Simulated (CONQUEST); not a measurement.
**BAs: 7 runs along one coordinate**

System: BAs (F-43m, 4 atoms in the cell).
Method: Kohn-Sham DFT of a periodic cell, PBE, PseudoDojo NC PBE, no spin polarisation (CONQUEST 1.3).

The 7 runs differ only in the geometry, by an even scaling of the cell at fixed fractional positions. The structure derives from an entry of the Crystallography Open Database.

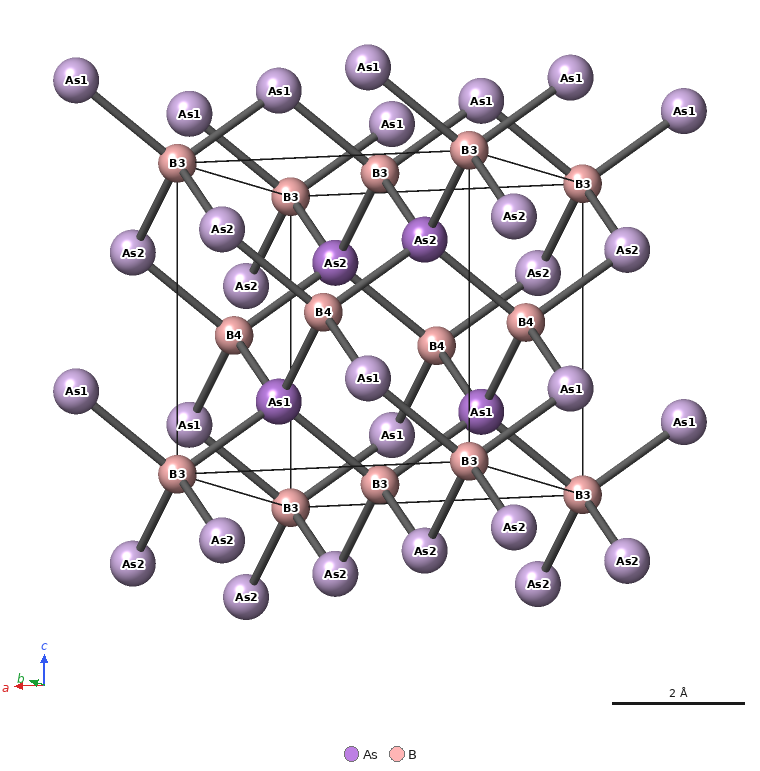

Figure 1. The structure of run 4 (ball-and-stick view of the cell 2 times as large as that of the calculation, set on its symmetry axes, seen at an oblique angle; neighbours outside the cell are drawn fainter; atoms are numbered from 1 in the order of the input).

## Input of run 4
```
IO.Title BAs
IO.Coordinates coords.dat
IO.FractionalAtomicCoords T
IO.Iprint 2
IO.Iprint_init 1
General.NumberOfSpecies 2
General.PseudopotentialType hamann
AtomMove.TypeOfRun static
AtomMove.FullStress T
Grid.PointsAlongX 32
Grid.PointsAlongY 32
Grid.PointsAlongZ 48
DM.SolutionMethod diagon
Diag.MPMesh T
Diag.GammaCentred T
Diag.MPMeshX 8
Diag.MPMeshY 8
Diag.MPMeshZ 6
Diag.kT 0.00183747
minE.SCTolerance 1e-6
SC.MaxIters 100
IO.AtomChargeOutput T
%block ChemicalSpeciesLabel
1 74.920 As
2 10.810 B
%endblock
```

Command:
```bash
Conquest
```

Lattice vectors (Å) and fractional positions of run 4:
```
   3.377849    0.000000    0.000000
   0.000000    3.377849    0.000000
   0.000000    0.000000    4.777000
As  0.000000  0.500000  0.250000
As  0.500000  0.000000  0.750000
B   0.000000  0.000000  0.000000
B   0.500000  0.500000  0.500000
```

Run 3 has the same physical settings and fractional positions; its lattice vectors (Å) are:
```
   3.355178    0.000000    0.000000
   0.000000    3.355178    0.000000
   0.000000    0.000000    4.744939
```

## Results, with one run withheld

```csv
run,volume per atom (Å³),"free energy per atom, from the lowest run given (meV)",pressure (GPa),gap on the mesh (eV)
1,12.809,82.45,18.93,1.60
2,13.081,53.87,14.73,1.60
3,13.354,?,?,?
4,13.626,16.62,7.41,1.61
5,13.899,6.32,4.67,1.61
6,14.171,0.79,1.73,1.62
7,14.444,0.00,−0.75,1.63
```

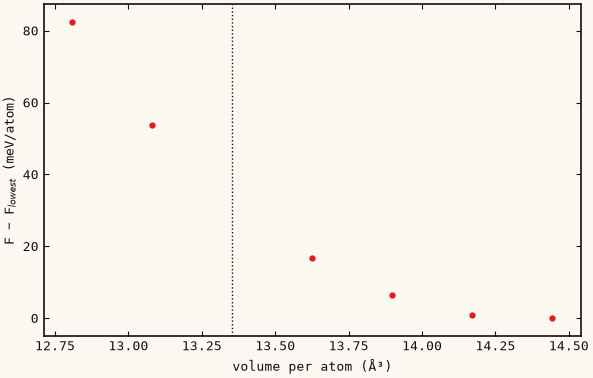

Figure 2. Free energy per atom of the runs given; the dotted line marks run 3.

Fit the runs given and predict run 3.

A cubic polynomial in V^(−2/3) (the Birch–Murnaghan form), fitted to the 6 runs given, misses them by at most 0.14 meV per atom. With x = V^(−2/3) − 0.17507 Å⁻², it reads F = 15.35 + 5302.5 x + 4.5742e+05 x² + 9.0999e+05 x³ (meV per atom). At run 3 it gives 32.18 meV per atom, and the run itself gives 32.12. The slope of the fit gives a pressure −dF/dV of 10.93 GPa there, and the run prints 10.86 GPa. The two needn't agree exactly: the fit is approximate, and the printed stress carries an error of its own. The fit has its minimum at 14.372 Å³ per atom, where V d²F/dV² gives 125 GPa: the bulk modulus at this level, since symmetry fixes the shape and the positions. The gap on the mesh goes, without turning, from 1.60 eV in run 1 to 1.63 eV in run 7; run 3 has 1.60 eV. These are gaps of this functional on this mesh, which can miss the band edges; they aren't the measured gap.

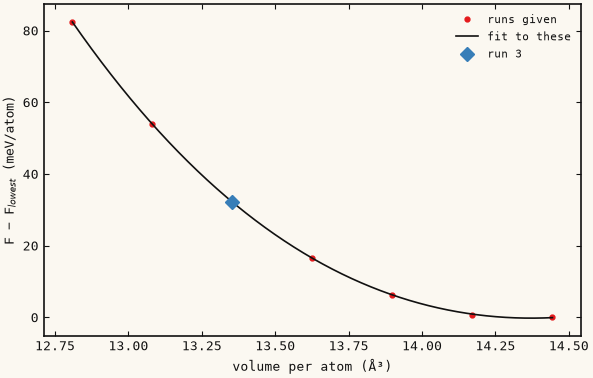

Figure 3. The fit and the withheld run.

## Some lines of the output (run 3)
```
[...]
      Using Fermi-Dirac smearing
          DFT Total Energy                 :      -217.903818244520210 Ha
          DFT Total Energy                 :      -217.951169768349416 Ha
          DFT Total Energy                 :      -217.952568632555085 Ha
          DFT Total Energy                 :      -217.952598034094763 Ha
          DFT Total Energy                 :      -217.952598541107648 Ha
          DFT Total Energy                 :      -217.952598623924587 Ha
      |* DFT total energy        =      -217.952598623924587 Ha
    force: Average pressure:     10.85941212 GPa
```

Notes: Points of doubt noted for this run: small atomic basis. With a small basis of atomic orbitals these values can differ much from converged plane-wave results.

Run times: 7 timed runs behind this (PBE equation of state) took 33 to 38 s of wall time each (median 36 s), on one thread of Intel Xeon Platinum 8559C (Emerald Rapids). The hosts were shared, so the times are rough.
